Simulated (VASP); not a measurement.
## Single-point calculation of CeZn (part 2 of 2)

CeZn (Pm-3m, 2 atoms in the cell); Kohn-Sham DFT of a periodic cell, r2SCAN, VASP PAW PBE potentials, recommended, spin-polarised (VASP 6.6.1); cutoff 300 eV, 8×8×8 k-mesh, methfessel-paxton of 0.15 eV, collinear spins. The structure derives from an entry of the Crystallography Open Database. It belongs to a series of runs on one base structure; here: grid = ENCUT=300 k=8x8x8 ISMEAR=1 SIGMA=0.15 PREC=Accurate EDIFF=1e-06 LREAL=False ADDGRID=False LASPH=True. The settings are looser than a standard set-up, so the numbers are not reference values.

Geometry of the input (Å; fractional positions):
```
3.7000  0.0000  0.0000
0.0000  3.7000  0.0000
0.0000  0.0000  3.7000
Ce 0.5000  0.5000  0.5000
Zn 0.0000  0.0000  0.0000
```

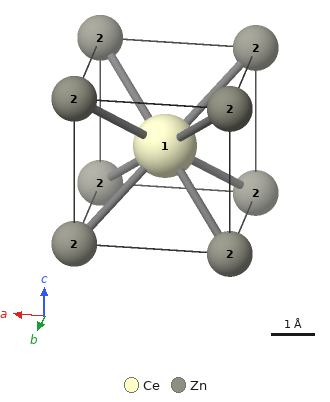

**Figure 1.** The structure as given in the input (ball-and-stick view of the cell of the calculation, seen at an oblique angle; atoms are numbered from 1 in the order of the input).

Parts of OUTCAR, continued
```
 k-point     4 :       0.3750    0.0000    0.0000
  band No.  band energies     occupation
      1     -30.6801      1.00000
      2     -13.3877      1.00000
      3     -12.6655      1.00000
      4     -12.6654      1.00000
      5      -1.6875      1.00000
      6      -1.5612      1.00000
      7      -1.5524      1.00000
      8      -1.5524      1.00000
      9      -1.5362      1.00000
     10       0.9722      1.00000
     11       3.7493      1.00000
     12       5.4189      0.99819
     13       5.6412      0.05951
     14       5.7144     -0.03411
     15       5.7144     -0.03411
     16       5.8076     -0.01609
     17       5.9805     -0.00015
     18       5.9805     -0.00015
     19       6.1501     -0.00000
     20       7.0549     -0.00000
     21       7.0549     -0.00000
     22      10.3277      0.00000
     23      10.9520      0.00000

 k-point     5 :       0.5000    0.0000    0.0000
  band No.  band energies     occupation
      1     -30.6711      1.00000
      2     -13.4920      1.00000
      3     -12.6551      1.00000
      4     -12.6551      1.00000
      5      -1.6794      1.00000
      6      -1.5529      1.00000
      7      -1.5529      1.00000
      8      -1.5344      1.00000
      9      -1.5335      1.00000
     10       1.9028      1.00000
     11       2.7115      1.00000
     12       5.4817      0.81994
     13       5.6432      0.05404
     14       5.7281     -0.03546
     15       5.7281     -0.03546
     16       5.8330     -0.01004
     17       6.0756     -0.00000
     18       6.0756     -0.00000
     19       6.1452     -0.00000
     20       6.7000     -0.00000
     21       6.7000     -0.00000
     22      10.3587      0.00000
     23      11.8597      0.00000

 k-point     6 :       0.1250    0.1250    0.0000
  band No.  band energies     occupation
      1     -30.7154      1.00000
      2     -12.8466      1.00000
      3     -12.8228      1.00000
      4     -12.7051      1.00000
      5      -1.7095      1.00000
      6      -1.6850      1.00000
      7      -1.5584      1.00000
      8      -1.5566      1.00000
      9      -1.5378      1.00000
     10      -0.5002      1.00000
     11       5.1775      1.00149
     12       5.2855      1.01758
     13       5.6500      0.03771
     14       5.6544      0.02792
     15       5.6633      0.01096
     16       5.7320     -0.03533
     17       5.8335     -0.00994
     18       5.8521     -0.00667
     19       6.1660     -0.00000
     20       8.2415     -0.00000
     21       8.7977      0.00000
     22       9.8181      0.00000
     23      10.9292      0.00000

 [... further k-points ...]

 spin component 2

 k-point     1 :       0.0000    0.0000    0.0000
  band No.  band energies     occupation
      1     -30.7337      1.00000
      2     -12.7260      1.00000
      3     -12.7260      1.00000
      4     -12.7260      1.00000
      5      -1.7354      1.00000
      6      -1.7354      1.00000
      7      -1.5471      1.00000
      8      -1.5471      1.00000
      9      -1.5471      1.00000
     10      -1.0095      1.00000
     11       5.0912      1.00008
     12       5.0912      1.00008
     13       5.6399      0.06291
     14       5.6399      0.06291
     15       5.6399      0.06288
     16       5.8261     -0.01151
     17       5.8261     -0.01151
     18       5.8261     -0.01150
     19       6.1793     -0.00000
     20      10.1539      0.00000
     21      10.1539      0.00000
     22      10.1539      0.00000
     23      10.9939      0.00000

 k-point     2 :       0.1250    0.0000    0.0000
  band No.  band energies     occupation
      1     -30.7244      1.00000
      2     -12.8471      1.00000
      3     -12.7157      1.00000
      4     -12.7157      1.00000
      5      -1.7272      1.00000
      6      -1.7039      1.00000
      7      -1.5483      1.00000
      8      -1.5483      1.00000
      9      -1.5452      1.00000
     10      -0.7503      1.00000
     11       5.1419      1.00050
     12       5.1793      1.00157
     13       5.6398      0.06325
     14       5.6520      0.03319
     15       5.6520      0.03316
     16       5.7603     -0.03012
     17       5.8392     -0.00883
     18       5.8393     -0.00883
     19       6.1743     -0.00000
     20       9.0731      0.00000
     21       9.0731      0.00000
     22      10.1831      0.00000
     23      10.3633      0.00000

 k-point     3 :       0.2500    0.0000    0.0000
  band No.  band energies     occupation
      1     -30.7018      1.00000
      2     -13.1259      1.00000
      3     -12.6907      1.00000
      4     -12.6907      1.00000
      5      -1.7074      1.00000
      6      -1.6307      1.00000
      7      -1.5507      1.00000
      8      -1.5507      1.00000
      9      -1.5408      1.00000
     10      -0.0436      1.00000
     11       4.8754      1.00000
     12       5.2731      1.01422
     13       5.6395      0.06393
     14       5.6829     -0.01571
     15       5.6829     -0.01572
     16       5.7261     -0.03544
     17       5.8846     -0.00302
     18       5.8846     -0.00302
     19       6.1623     -0.00000
     20       7.8974     -0.00000
     21       7.8974     -0.00000
     22      10.0228      0.00000
     23      10.2547      0.00000

 k-point     4 :       0.3750    0.0000    0.0000
  band No.  band energies     occupation
      1     -30.6798      1.00000
      2     -13.3882      1.00000
      3     -12.6656      1.00000
      4     -12.6656      1.00000
      5      -1.6876      1.00000
      6      -1.5613      1.00000
      7      -1.5525      1.00000
      8      -1.5525      1.00000
      9      -1.5363      1.00000
     10       0.9721      1.00000
     11       3.7483      1.00000
     12       5.4181      0.99936
     13       5.6393      0.06455
     14       5.7157     -0.03437
     15       5.7157     -0.03438
     16       5.8073     -0.01619
     17       5.9805     -0.00015
     18       5.9805     -0.00015
     19       6.1505     -0.00000
     20       7.0550     -0.00000
     21       7.0550     -0.00000
     22      10.3282      0.00000
     23      10.9498      0.00000

 k-point     5 :       0.5000    0.0000    0.0000
  band No.  band energies     occupation
      1     -30.6709      1.00000
      2     -13.4925      1.00000
      3     -12.6552      1.00000
      4     -12.6552      1.00000
      5      -1.6794      1.00000
      6      -1.5530      1.00000
      7      -1.5530      1.00000
      8      -1.5344      1.00000
      9      -1.5336      1.00000
     10       1.9030      1.00000
     11       2.7104      1.00000
     12       5.4829      0.81450
     13       5.6392      0.06486
     14       5.7294     -0.03544
     15       5.7294     -0.03544
     16       5.8328     -0.01009
     17       6.0757     -0.00000
     18       6.0757     -0.00000
     19       6.1456     -0.00000
     20       6.7001     -0.00000
     21       6.7001     -0.00000
     22      10.3592      0.00000
     23      11.8574      0.00000

 k-point     6 :       0.1250    0.1250    0.0000
  band No.  band energies     occupation
      1     -30.7152      1.00000
      2     -12.8468      1.00000
      3     -12.8231      1.00000
      4     -12.7053      1.00000
      5      -1.7096      1.00000
      6      -1.6851      1.00000
      7      -1.5585      1.00000
      8      -1.5567      1.00000
      9      -1.5379      1.00000
     10      -0.5003      1.00000
     11       5.1747      1.00137
     12       5.2828      1.01681
     13       5.6505      0.03643
     14       5.6554      0.02590
     15       5.6647      0.00865
     16       5.7320     -0.03533
     17       5.8335     -0.00994
     18       5.8520     -0.00669
     19       6.1664     -0.00000
     20       8.2415     -0.00000
     21       8.7980      0.00000
     22       9.8185      0.00000
     23      10.9288      0.00000

 [... further k-points ...]

------------------------ aborting loop because EDIFF is reached ----------------------------------------

  FORCE on cell =-STRESS in cart. coord.  units (eV):
  Direction    XX          YY          ZZ          XY          YZ          ZX
  --------------------------------------------------------------------------------------
  -------------------------------------------------------------------------------------
  Total       -1.4682479     -1.4682479     -1.4682479      0.0000000     -0.0000000      0.0000000
  in kB      -46.4413474    -46.4413474    -46.4413474      0.0000000     -0.0000000      0.0000000
  external PRESSURE =     -46.4413474 kB  Pullay stress =       0.0000000 kB

 VOLUME and BASIS-vectors are now :
 -----------------------------------------------------------------------------
  energy-cutoff  :      300.00
  volume of cell :       50.65
      direct lattice vectors                 reciprocal lattice vectors
     3.700000000  0.000000000  0.000000000     0.270270270  0.000000000  0.000000000
     0.000000000  3.700000000  0.000000000     0.000000000  0.270270270  0.000000000
     0.000000000  0.000000000  3.700000000     0.000000000  0.000000000  0.270270270

 POSITION                                       TOTAL-FORCE (eV/Angst)
 -----------------------------------------------------------------------------------
      1.85000      1.85000      1.85000         0.000000      0.000000      0.000000
      0.00000      0.00000      0.00000         0.000000      0.000000      0.000000
 -----------------------------------------------------------------------------------
    total drift:                                0.000000      0.000000     -0.000000

  FREE ENERGIE OF THE ION-ELECTRON SYSTEM (eV)
  ---------------------------------------------------
  free  energy   TOTEN  =       -40.0190041798 eV

  energy  without entropy=      -40.0673616208  energy(sigma->0) =      -40.03512333

 total charge

# of ion       s       p       d       f       tot
--------------------------------------------------
    1        2.075   5.707   0.853   0.968   9.602
    2        0.689   0.390   9.697   0.000  10.777
--------------------------------------------------
tot          2.764   6.097  10.550   0.968  20.379

 magnetization (x)

# of ion       s       p       d       f       tot
--------------------------------------------------
    1        0.000  -0.000  -0.001   0.002   0.001
    2        0.000  -0.000  -0.000   0.000  -0.000
--------------------------------------------------
tot          0.000  -0.000  -0.001   0.002   0.001
```

CONTCAR
```
CeZn
   1.00000000000000
     3.7000000000000002    0.0000000000000000    0.0000000000000000
     0.0000000000000000    3.7000000000000002    0.0000000000000000
     0.0000000000000000    0.0000000000000000    3.7000000000000002
  Ce              Zn
     1     1
Direct
     0.5000000000000000    0.5000000000000000    0.5000000000000000
     0.0000000000000000    0.0000000000000000    0.0000000000000000

  0.00000000E+00  0.00000000E+00  0.00000000E+00
  0.00000000E+00  0.00000000E+00  0.00000000E+00
```

Summary

```tsv
quantity	value
outcome	converged
space group (tolerance 0.01 Å)	Pm-3m (221)
electrons treated	24
free energy	−40.0190 eV
Fermi energy	5.544 eV
gap on the k-point mesh	none (metallic)
net moment of the cell	0.00 μB
pressure	−4.64 GPa
largest force (length of the vector)	under 0.001 eV/Å
wall time	4.6 min
peak memory	0.18 GiB
```

Settings noted for this run: grid = ENCUT=300 k=8x8x8 ISMEAR=1 SIGMA=0.15 PREC=Accurate EDIFF=1e-06 LREAL=False ADDGRID=False LASPH=True. The settings depart from the standard set-up of this series, which can bear on the numbers.

Hardware used: one MPI rank of Intel Xeon Platinum 8175M (Skylake/Cascade Lake). The host was shared with other jobs.
